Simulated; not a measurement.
System: BaO, space group Fm-3m (No. 225).

Structure:
```xyz
2
Lattice="0.0000 2.7500 2.7500 2.7500 0.0000 2.7500 2.7500 2.7500 0.0000" Properties=species:S:1:pos:R:3 pbc="T T T"
Ba    0.0000    0.0000    0.0000
O     2.7500    2.7500    2.7500
```

Calculation: plane-wave DFT, no spin polarisation; energies at scaled volumes of the given cell, shape and fractions fixed, counted from the fit's minimum, third-order Birch-Murnaghan fit. Level: r2SCAN.

k mesh 8×8×8; occupations Fermi–Dirac; smearing width 0.05 eV; potentials built-in PAW; wave cutoff 500 eV; density cutoff 2000 eV.

What does the calculation give for the energy and pressure against volume? The volume takes the values 19.55, 19.96, 20.38, 20.80, 21.21, 21.63, 22.04 Å³/atom.

A third-order Birch–Murnaghan fit gives V0 = 21.30 Å³/atom, B0 = 75.8 GPa and B′ = 4.5. The energy is 39.90 meV/atom at volume 19.55 Å³/atom and 5.79 meV/atom at 22.04 Å³/atom; the lowest computed point is at volume 21.21 Å³/atom (0.09 meV/atom), and no other minimum shows. The pressure falls from 7.90 GPa at volume 19.55 Å³/atom to −2.41 GPa at 22.04 Å³/atom, and changes sign near 21.30 Å³/atom.

```csv
volume (Å³/atom),energy (meV/atom),pressure (GPa)
19.55,39.90,7.90
19.96,22.32,5.69
20.38,10.18,3.70
20.80,2.94,1.91
21.21,0.09,0.31
21.63,1.17,-1.12
22.04,5.79,-2.41
```

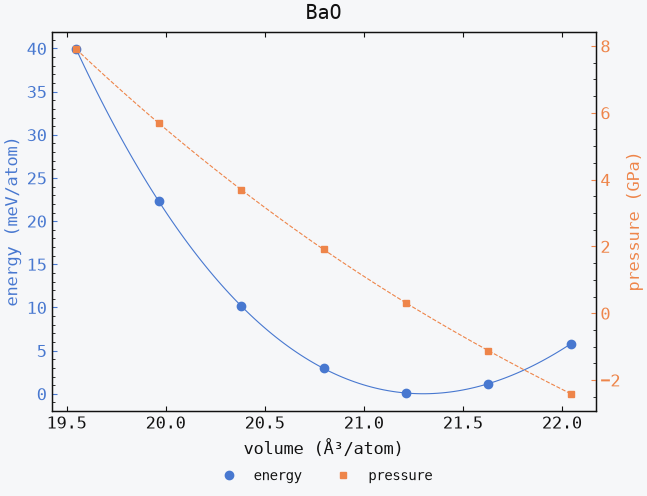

Cost: the r2SCAN equation of state behind this (2 atoms in its input) needed 16 s of wall time on 2 threads of AMD EPYC 7R43 (Zen 3). The host was shared, so the time is rough. The program was a development build.
